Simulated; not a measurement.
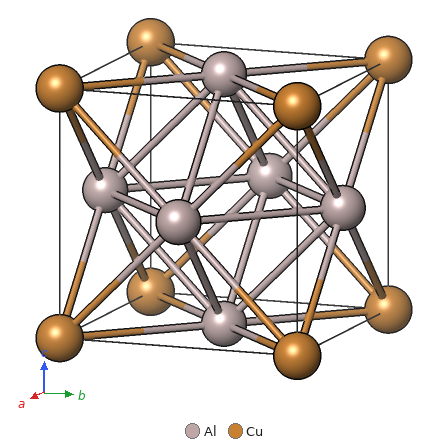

System: Al₃Cu, space group Pm-3m (No. 221). The picture shows the cell.

Structure:
```
CELL_PARAMETERS angstrom
3.88912 0.00000 0.00000
0.00000 3.88912 0.00000
0.00000 0.00000 3.88912
ATOMIC_POSITIONS crystal
Al 0.00000 0.50000 0.50000
Al 0.50000 0.00000 0.50000
Al 0.50000 0.50000 0.00000
Cu 0.00000 0.00000 0.00000
```

Calculation: homogeneous strain of a crystal along one Voigt pattern with engineering shear, fractional coordinates fixed, by plane-wave density functional theory with PAW datasets, free energies less that of the undisturbed cell, pressure positive in compression; scalar-relativistic. Level: r2SCAN, no spin polarisation.

| setting | value |
| --- | --- |
| wave cutoff | 500 eV |
| k mesh | 12×12×12 |
| occupations | Gaussian |
| smearing width | 0.15 eV |
| k shift | (0, 0, 0) (mesh steps) |
| start | relaxed |
| strain pattern | (0, 0, 0, 0, 0, 1) (xx yy zz yz xz xy with engineering shear) |

The points at strain −0.075, −0.025, 0.05 and 0.1 follow from computed ones by symmetry.

Describe the result: the energy change, tensile stress summed over the strain pattern and pressure against strain. The strain takes the values −0.1000, −0.0750, −0.0500, −0.0250, 0.0000, 0.0250, 0.0500, 0.0625, 0.0750, 0.0875, 0.1000.

The energy rises on both sides of the starting structure, which is therefore the lowest of these points. The energy change is 17.30 meV/atom at strain −0.1000 and 17.30 meV/atom at 0.1000; the lowest computed point is at strain 0.0000 (0.00 meV/atom). The tensile stress summed over the strain pattern rises from −3.836 GPa at strain −0.1000 to 3.836 GPa at 0.1000, and changes sign near 0.000. The pressure goes from 1.069 GPa at strain −0.1000 to 1.069 GPa at 0.1000, not monotonically, with a low of −0.021 GPa at 0.0000.

| strain | energy change (meV/atom) | tensile stress summed over the strain pattern (GPa) | pressure (GPa) |
| --- | --- | --- | --- |
| −0.1000 | 17.30 | −3.836 | 1.069 |
| −0.0750 | 9.83 | −2.634 | 0.571 |
| −0.0500 | 4.74 | −1.786 | 0.230 |
| −0.0250 | 1.39 | −1.116 | 0.048 |
| 0.0000 | 0.00 | 0.000 | −0.021 |
| 0.0250 | 1.39 | 1.116 | 0.048 |
| 0.0500 | 4.74 | 1.786 | 0.230 |
| 0.0625 | 7.03 | 2.190 | 0.378 |
| 0.0750 | 9.83 | 2.634 | 0.571 |
| 0.0875 | 13.20 | 3.168 | 0.803 |
| 0.1000 | 17.30 | 3.836 | 1.069 |

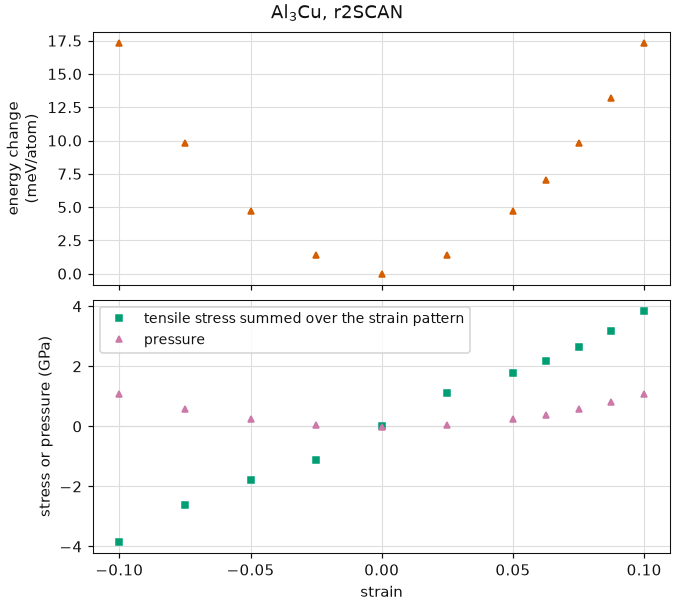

Timing: 7 of the runs behind this (r2SCAN single point; inputs of 4 atoms) needed 28 s to 1.7 min of wall time each (median 80 s), on one thread of Intel Xeon at 2.5 GHz (Skylake/Cascade Lake). Launch command: `dft run input.yaml --threads 1 --pin off --max-ram 2560MiB --backend cpu --events-out ev --progress --plain --runs-dir out`. The hosts were shared, and the program was a development build.
